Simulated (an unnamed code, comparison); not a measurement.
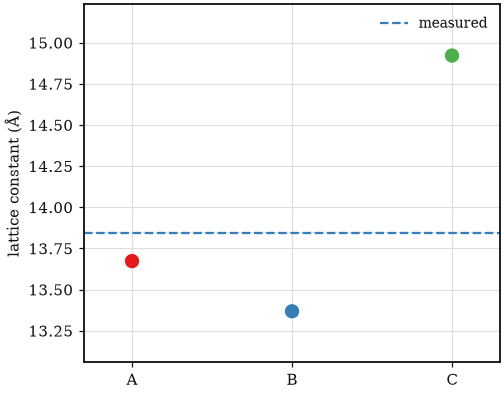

The plot gives the computed lattice constant c (P2_1/m, standard setting) by several levels of theory beside the measured value for MoTe₂ (1T' monoclinic), space group P2_1/m (No. 11). The labels are replaced by letters. In alphabetical order the cases are: LDA; PBEsol; r2SCAN.

Calculation (unnamed code): density functional and related methods for the ideal system with static nuclei, beside a published experiment.

The measurement: X-ray diffraction; CVT-grown platelets quenched in ice-water.

**Which letter stands for which level of theory?**

A: PBEsol (13.67 Å); B: LDA (13.37 Å); C: r2SCAN (14.92 Å).

Note: about the measurement and the calculation: same two-layer cell edge in the same setting; it depends strongly on how the functional treats van der Waals binding.

Notes kept with the whole set of runs made for this paper; some concern runs or levels that aren't shown here:
- Cells, moduli and phonons were computed without spin-orbit coupling.
- Plain PBE (with or without D3, U or spin-orbit coupling) is not among the levels shown.

Time and hardware: 7 of the runs behind this (unnamed code; inputs of 12 atoms) took 11 s to 9.5 min of wall time each (median 1.8 min), on 8 threads of AMD EPYC 7R43 (Zen 3) or Intel Xeon at 2.5 GHz (Skylake/Cascade Lake). The hosts were shared with other jobs. The unnamed code was a development build.
